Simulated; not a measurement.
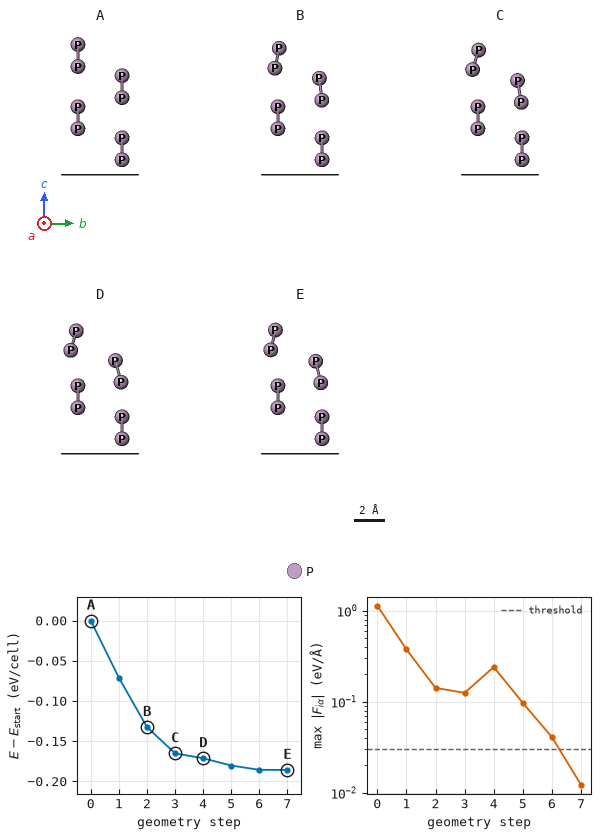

Frames of a constrained relaxation of a slab of composition P (cut from the Cmce phase), marked on the history of the run. The picture is a ball-and-stick view of the 2 × 1 repeat of the cell, outlined in the plane, without the vacuum, seen along the a axis.

Case: clean slab, lower half held. The slab is the (0 0 1) face of P. 4 atoms are held fixed.

Method: DFT PBEsol, scalar-relativistic, plane waves, PAW.

Input file:
```yaml
crystal:
  lattice:
    - [3.3174142224, 0.0, 0.0]
    - [-1.6587071112, 5.145356032, 0.0]
    - [0.0, 0.0, 24.782615137]
  atoms:
    - { symbol: P, position: [0.8947174896, 0.7894349792, 0.342982367] }
    - { symbol: P, position: [0.3947174896, 0.7894349792, 0.402978303] }
    - { symbol: P, position: [0.6052825104, 0.2105650208, 0.4276621437] }
    - { symbol: P, position: [0.1052825104, 0.2105650208, 0.4876580797] }
    - { symbol: P, position: [0.8947174896, 0.7894349792, 0.5123419203] }
    - { symbol: P, position: [0.3947174896, 0.7894349792, 0.5723378563] }
    - { symbol: P, position: [0.6052825104, 0.2105650208, 0.597021697] }
    - { symbol: P, position: [0.1052825104, 0.2105650208, 0.657017633] }
basis:
  ecutwfc: 420
kpoints:
  mp_grid: { grid: [9, 6, 1] }
hamiltonian:
  xc: pbesol
scf:
  occupations: { method: gaussian, width: 0.1 }
output:
  forces: true
  eigenvalues: true
  write_density: true
  write_potential: true
  elf: true
  volumetric_format: npy
relax:
  adjacent_minimum: "off"
  f_tol: 0.03
  max_steps: 70
  constraints: [{ sites: [0, 1, 2, 3] }]
efield:
  axis: 3
  dipole_correction: true
  ramp_width: 0.04
```

Command:
```bash
dft run input.yaml --threads 1 --pin off --max-ram 2560MiB --backend cpu --events-out ev --progress --plain --runs-dir out
```

What happens along the run?

P6 moves most: 0.62 Å at 44° to the normal (−c side). The cell stays as it was. Near-neighbour distances that change, for instance: P2–P5 3.178 → 2.830 Å, P7–P8 2.228 → 2.155 Å, P4–P5 2.252 → 2.261 Å. Bond angles that change, for instance: P6–P7–P8 100.4° → 110.4°, P3–P4–P5 100.4° → 93.3°, P5–P6–P7 100.4° → 94.5°. After 7 geometry steps the energy has fallen by 0.186 eV per cell of the calculation. The largest force component left free by the constraints goes from 1.1 to 0.012 eV/Å. From step 0 to 2: P8 moves most (0.26 Å), energy −0.132 eV per cell of the calculation. From step 2 to 3: P6 moves most (0.20 Å), energy −32.8 meV per cell of the calculation. From step 3 to 4: P8 moves most (0.19 Å), energy −6.1 meV per cell of the calculation. From step 4 to 7: P8 moves most (0.08 Å), energy −14.5 meV per cell of the calculation.

```
step  E − E(0), meV/atom  largest force component, eV/Å
   0                0.00                         1.1373
   1               -8.88                         0.3768
   2              -16.55                         0.1422
   3              -20.64                         0.1255
   4              -21.40                         0.2410
   5              -22.53                         0.0972
   6              -23.20                         0.0409
   7              -23.22                         0.0122
```

Run time: a run of the PBEsol relaxation behind this (8 atoms in its input) took 13 min on one thread of Intel Xeon at 2.5 GHz (Skylake/Cascade Lake), with a peak memory of 0.67 GiB. The host was shared, so the time is rough. The program was a development build.
